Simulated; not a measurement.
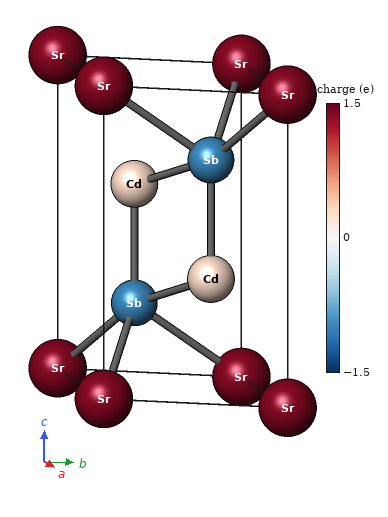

Drawn in the ball-and-stick manner and seen slightly off an axis. The edges of the simulation cell are marked. The atoms of this SrCd2Sb2 cell are coloured by their Bader charge.

Run with DFT, PAW plane waves, PBE and these settings: a 420 eV plane-wave basis, an 8×8×5 mesh of k-points, Fermi-Dirac smearing of 0.1 eV, no spin polarisation.

**Interpret the colouring.**

Most positive: Sr; most negative: Sb. Charges: about Sr +1.4 e; Cd +0.3 e; Sb -1.0 e.

The structure is a structure as deposited in the Crystallography Open Database, scaled to 102.8 % of the listed volume; no relaxation was done. A calculation with the program used it as input.

Timing: the run behind this (5 atoms in its input) took 68 s (wall time) on one thread (processor not recorded). The program was a development build.
